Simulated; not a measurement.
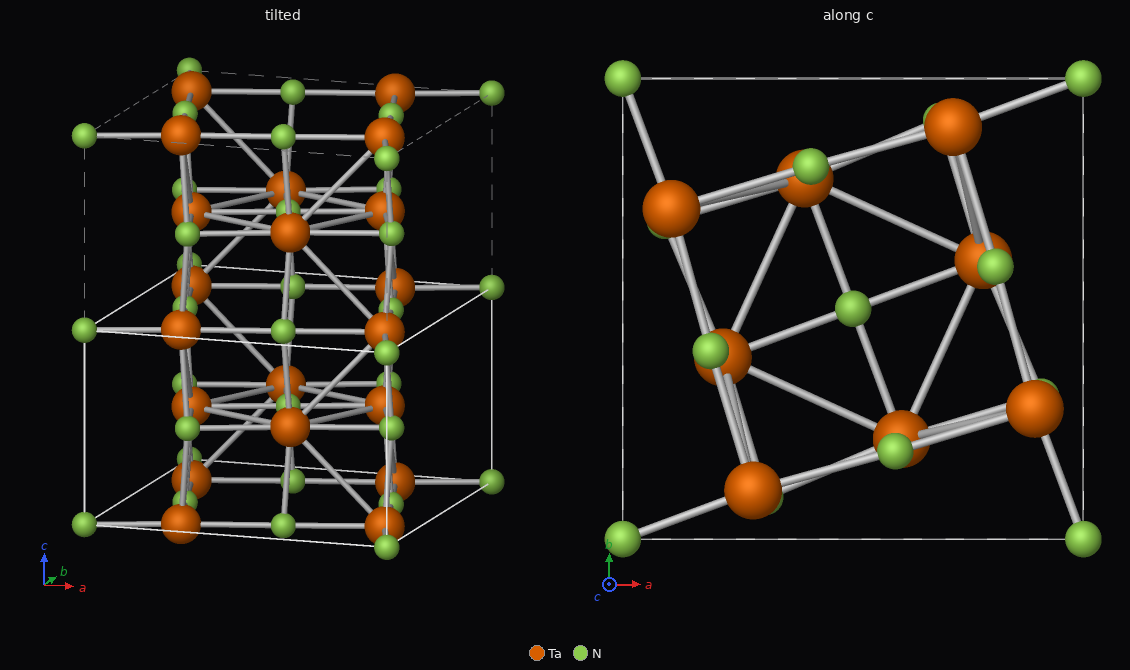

Ball-and-stick drawing of the structure, looking slightly off an axis and along the c axis. The picture spans 1×1×2 cells, one conventional unit cell being drawn with solid lines.

Chemical formula Ta₄N₅. The space group is I4/m (No. 87); the lattice is body-centred tetragonal. Atoms per cell: 18 (8 Ta, 10 N). The numbers of neighbours within bonding distance are Ta 10 and N 4 to 5 (mean 4.8). Not all metal-metal contacts are counted.

Its origin is a structure listed in the Materials Project. Earlier steps of the study may have refined or changed the cell and positions. It was run through an electronic-structure code as a DFT input.

A run of the r2SCAN single point behind this took 2 min (wall time) on 2 threads of Intel Xeon at 2.5 GHz (Skylake/Cascade Lake). Shared host; development build.
